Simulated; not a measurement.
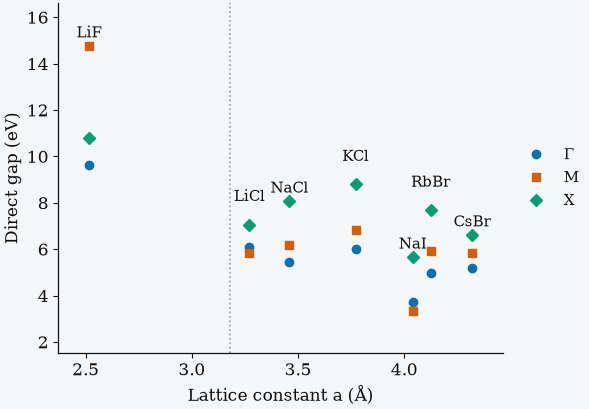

Direct gap at each named k point, for eight CsCl-type crystals against the lattice constant, each in a cell relaxed with r2SCAN. All by the program with r2SCAN, without spin-orbit coupling, no moments; potentials: built-in PAW set.

| compound | a (Å) | k mesh | Γ (eV) | M (eV) | X (eV) | smallest gap found (eV) |
| --- | --- | --- | --- | --- | --- | --- |
| LiF | 2.516 | 10×10×10 | 9.64 | 14.78 | 10.78 | 8.91 |
| LiCl | 3.271 | 8×8×8 | 6.09 | 5.82 | 7.06 | 5.25 |
| NaCl | 3.460 | 8×8×8 | 5.45 | 6.20 | 8.08 | 4.92 |
| KCl | 3.771 | 8×8×8 | 6.02 | 6.84 | 8.79 | 5.80 |
| NaI | 4.041 | 6×6×6 | 3.73 | 3.36 | 5.67 | 3.06 |
| RbBr | 4.124 | 6×6×6 | 4.99 | 5.93 | 7.68 | 4.83 |
| CsBr | 4.320 | 6×6×6 | 5.20 | 5.85 | 6.63 | 5.20 |

Q: KF (a = 3.179 Å, dotted line) is left out. Estimate its value at Γ.

A: A straight line through the other values at Γ gives 7.08 eV. The run gives 7.75 eV at Γ, 9.50 eV at M and 10.37 eV at X, so the line misses by 0.68 eV: a straight line in the lattice constant doesn't capture this level.

Q: Does the value at Γ follow the lattice constant?

A: Loosely: it tends to fall by about 2.7 eV per Å (correlation −0.88). More than one element changes from compound to compound, so size isn't the only cause. The lowest value is 3.73 eV (NaI) and the highest 9.64 eV (LiF).

The PAW data sets were made with another functional. LDA, GGA and most meta-GGA functionals understate gaps. Spin-orbit coupling is left out, which matters for Cs, I and Br. The usual form of LiF is rocksalt. The usual form of KF is rocksalt. The usual form of LiCl is rocksalt. The usual form of NaCl is rocksalt. The usual form of KCl is rocksalt. The usual form of NaI is rocksalt. The usual form of RbBr is rocksalt. In LiF, LiCl, NaCl, KCl, NaI and RbBr the smallest gap is indirect or lies off these points.

Run times: 8 timed runs behind this (r2SCAN single point; inputs of 2 atoms) took 1.3 to 12 s of wall time each (median 3.6 s), on 2 to 4 threads of various AMD EPYC, Arm Neoverse and Intel Xeon processors (where recorded). Launch command of the longest: `dft run input.yaml --threads 2 --pin off --max-ram 2211MiB --backend cpu --events-out ev --progress --plain --runs-dir out`. Some hosts were shared with other jobs. The program was a development build.
